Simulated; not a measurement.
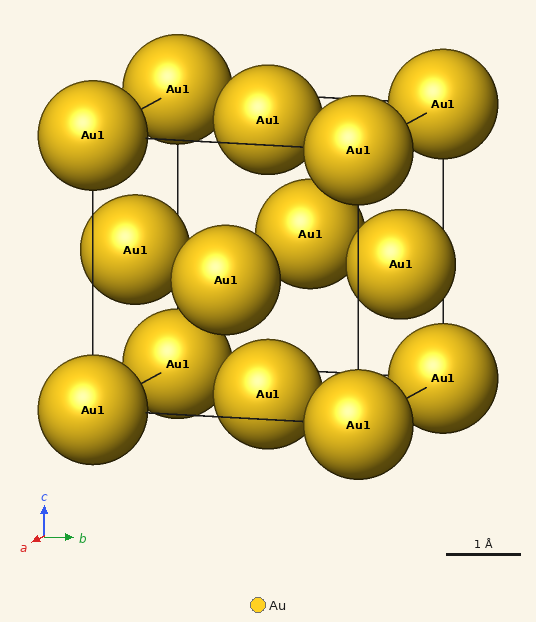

**Figure 1.** The input geometry of run 1 (spheres-only view of the cell 4 times as large as that of the calculation, set on its symmetry axes, seen slightly off an axis; atoms are numbered from 1 in the order of the input).

# Au: one change and its effect

System: Au (Fm-3m, 1 atom in the cell).
Method of run 1: DFT PBEsol, scalar-relativistic, plane waves, PAW, no spin polarisation.

The structure was made by swapping elements on the sites of another compound; it need not be a known phase. Text and figures count atoms from 1; the logs count them from 0 in places.

Input, run 1:
```yaml
crystal:
  lattice:
    - [0.0, 1.9054204909, 1.9054204909]
    - [1.9054204909, 0.0, 1.9054204909]
    - [1.9054204909, 1.9054204909, 0.0]
  atoms:
    - { symbol: Au, position: [0.0, 0.0, 0.0] }
basis:
  ecutwfc: 420
kpoints:
  mp_grid: { grid: [8, 8, 8] }
hamiltonian:
  xc: pbesol
scf:
  occupations: { method: gaussian, width: 0.1 }
output:
  forces: true
  stress: true
  eigenvalues: true
```

Command:
```bash
dft run input.yaml --threads 1 --pin off --max-ram 1331MiB --backend cpu --events-out ev --progress --plain --runs-dir out
```

Hardware: 1 thread of an x86-64 CPU, shared host.

Output, shortened to warnings, some set-up lines, iterations and results (run 1):
```
Basis set: ecut = 420 eV, 283 PW (Γ), exchange–correlation on 40×40×40 points (8 copies of the dense FFT grid, shifted against one another)
Symmetry: 48 space group operations
k-points: 29 of 512
Initial density: superposition of atomic densities (neutral atoms: chi_scale 0, normalization atom), corrected by the library's trained network
[...]
SCF iter   1: F=—  HF=-13006.520196 eV  |F-HF|=—  |Δ(HF+E_count)|=         —  Δρ=7.62e-3  dr2=6.87e-3  ethr=1.77e-3  ⟨swp⟩=4.9  Hψ=2089  notcnv=0
SCF iter   2: F=—  HF=-13006.517887 eV  |F-HF|=—  |Δ(HF+E_count)|=   2.31e-3  Δρ=2.07e-3  dr2=2.16e-4  ethr=3.61e-5  ⟨swp⟩=2.2  Hψ=746  notcnv=0
SCF iter   3: F=—  HF=-13006.517849 eV  |F-HF|=—  |Δ(HF+E_count)|=   3.76e-5  Δρ=9.15e-4  dr2=2.38e-5  ethr=1.14e-6  ⟨swp⟩=2.4  Hψ=641  notcnv=0
SCF iter   4: F=—  HF=-13006.517857 eV  |F-HF|=—  |Δ(HF+E_count)|=   8.08e-6  Δρ=6.35e-5  dr2=8.54e-8  ethr=1.25e-7  ⟨swp⟩=2.8  Hψ=645  notcnv=0
SCF iter   5: F=-13006.517858 eV  HF=-13006.517858 eV  |F-HF|=5.09e-10  |Δ(HF+E_count)|=   3.28e-7  Δρ=1.25e-5  dr2=4.23e-9  ethr=4.50e-10  ⟨swp⟩=2.2  Hψ=636  notcnv=0
SCF iter   6: F=-13006.517858 eV  HF=-13006.517858 eV  |F-HF|=5.09e-11  |Δ(HF+E_count)|=  2.20e-10  Δρ=2.00e-6  dr2=1.12e-10  ethr=2.23e-11  ⟨swp⟩=1.9  Hψ=1315  notcnv=0
SCF 1 converged in 6 iterations: F = -13006.517858 eV  dr2 = 1.12e-10
SCF converged after 6 iterations
Free energy (F): -13006.517858 eV
Harris-Foulkes:  -13006.517858 eV  (|F-HF|=5.09e-11)
Internal energy: -13006.511755 eV  (E = F + TS)
E sigma→0 (E₀):  -13006.514806 eV
Entropy (-TS):   -0.006103 eV (-6.103 meV/atom)
Fermi energy:    27.073254 eV
--- Per-component energies (eV) ---
  E_band       = -106.813834
  E_kinetic    = 611.750952
  E_local      = -1393.206911  (includes V_loc(G=0)·N_el)
  E_nonlocal   = 77.606623
  E_hartree    = 619.810707
  E_xc         = -229.617266
  E_vxc        = -278.662951  (∫ρ·V_xc dr)
  E_paw        = -9566.119316  (= ΣΔE_a)
  E_vpaw       = -363.924064  (= ΣTr[D̂ρ^β])
  E_aug_tail   = 0.001306  (compensation charges beyond the density's cutoff)
  E_ewald      = -3127.047329
  E_core_change = 0.309479  (= ΣΔE_core)
  E_smearing   = -0.006103  (= −TS)
  E_closure    = 0.000000  (closes the sum)
  Σ components = -13006.517858   (vs F -13006.517858, Δ=0.00e0)
--- Forces (eV/Å), atoms counted from 1 ---
  atom   1  Au    -0.00000000     0.00000000     0.00000000
  max |Σ_I F_I| component: 1.23e-31 eV/Å
--- Stress (GPa, compression-positive) ---
       66.740902      -0.000000      -0.000000
        0.000000      66.740902       0.000000
        0.000000       0.000000      66.740902
  P = ⅓ Tr σ = 66.7409 GPa (667.409 kbar)
```

The input of run 2 differs as follows (lines with − go, lines with + come):
```diff
-  mp_grid: { grid: [8, 8, 8] }
+  mp_grid: { grid: [18, 18, 18] }
```

How does run 2 compare with run 1?

The free energy of run 2 is 65.5 meV per atom lower, which measures how much it depends on this numerical setting. The pressure goes from 66.74 to 65.09 GPa. The number of SCF iterations is the same. The irreducible k-points go from 29 to 195.

Output, shortened to warnings, some set-up lines, iterations and results (run 2):
```
Basis set: ecut = 420 eV, 283 PW (Γ), exchange–correlation on 40×40×40 points (8 copies of the dense FFT grid, shifted against one another)
Symmetry: 48 space group operations
k-points: 195 of 5832
Initial density: superposition of atomic densities (neutral atoms: chi_scale 0, normalization atom), corrected by the library's trained network
[...]
SCF iter   1: F=—  HF=-13006.586381 eV  |F-HF|=—  |Δ(HF+E_count)|=         —  Δρ=8.20e-3  dr2=8.19e-3  ethr=1.77e-3  ⟨swp⟩=4.8  Hψ=13972  notcnv=0
SCF iter   2: F=—  HF=-13006.583915 eV  |F-HF|=—  |Δ(HF+E_count)|=   2.47e-3  Δρ=3.87e-3  dr2=1.82e-3  ethr=4.31e-5  ⟨swp⟩=1.0  Hψ=4290  notcnv=0
SCF iter   3: F=—  HF=-13006.583357 eV  |F-HF|=—  |Δ(HF+E_count)|=   5.58e-4  Δρ=5.45e-4  dr2=2.32e-5  ethr=9.56e-6  ⟨swp⟩=2.0  Hψ=3692  notcnv=0
SCF iter   4: F=—  HF=-13006.583364 eV  |F-HF|=—  |Δ(HF+E_count)|=   6.70e-6  Δρ=6.10e-5  dr2=1.69e-7  ethr=1.22e-7  ⟨swp⟩=2.0  Hψ=4519  notcnv=0
SCF iter   5: F=-13006.583364 eV  HF=-13006.583364 eV  |F-HF|=8.99e-10  |Δ(HF+E_count)|=   3.02e-7  Δρ=5.84e-6  dr2=2.60e-9  ethr=8.88e-10  ⟨swp⟩=2.3  Hψ=3843  notcnv=0
SCF iter   6: F=-13006.583364 eV  HF=-13006.583364 eV  |F-HF|=1.82e-12  |Δ(HF+E_count)|=  3.46e-11  Δρ=3.45e-7  dr2=1.18e-11  ethr=1.37e-11  ⟨swp⟩=2.7  Hψ=8795  notcnv=0
SCF 1 converged in 6 iterations: F = -13006.583364 eV  dr2 = 1.18e-11
SCF converged after 6 iterations
Free energy (F): -13006.583364 eV
Harris-Foulkes:  -13006.583364 eV  (|F-HF|=1.82e-12)
Internal energy: -13006.581627 eV  (E = F + TS)
E sigma→0 (E₀):  -13006.582496 eV
Entropy (-TS):   -0.001737 eV (-1.737 meV/atom)
Fermi energy:    27.021898 eV
--- Per-component energies (eV) ---
  E_band       = -107.085960
  E_kinetic    = 611.553465
  E_local      = -1392.842778  (includes V_loc(G=0)·N_el)
  E_nonlocal   = 77.538426
  E_hartree    = 619.550234
  E_xc         = -229.592176
  E_vxc        = -278.631043  (∫ρ·V_xc dr)
  E_paw        = -9566.052255  (= ΣΔE_a)
  E_vpaw       = -363.805967  (= ΣTr[D̂ρ^β])
  E_aug_tail   = 0.001306  (compensation charges beyond the density's cutoff)
  E_ewald      = -3127.047329
  E_core_change = 0.309479  (= ΣΔE_core)
  E_smearing   = -0.001737  (= −TS)
  E_closure    = -0.000000  (closes the sum)
  Σ components = -13006.583364   (vs F -13006.583364, Δ=0.00e0)
--- Forces (eV/Å), atoms counted from 1 ---
  atom   1  Au    -0.00000000     0.00000000     0.00000000
  max |Σ_I F_I| component: 1.19e-31 eV/Å
--- Stress (GPa, compression-positive) ---
       65.085849      -0.000000      -0.000000
       -0.000000      65.085849       0.000000
       -0.000000      -0.000000      65.085849
  P = ⅓ Tr σ = 65.0858 GPa (650.858 kbar)
```

The two runs side by side:

| quantity | run 1 | run 2 |
| --- | --- | --- |
| outcome | converged | converged |
| free energy per atom (eV) | −13006.5179 | −13006.5834 |
| energy per atom, smearing taken to zero (eV) | −13006.5148 | −13006.5825 |
| gap on the mesh (eV) | 0.00 | 0.00 |
| pressure (GPa) | 66.74 | 65.09 |
| largest force (eV/Å) | 0.000 | 0.000 |
| SCF iterations | 6 | 6 |
| irreducible k-points | 29 | 195 |
| plane waves at Γ | 283 | 283 |
| wall time (shared host) | 2.1 s | 5.9 s |

For both runs: Spin–orbit coupling is left out, which matters for Au. For run 1: The cell is under a pressure of 67 GPa at this level, so it is not at its volume of zero pressure. For run 2: The cell is under a pressure of 65 GPa at this level, so it is not at its volume of zero pressure.
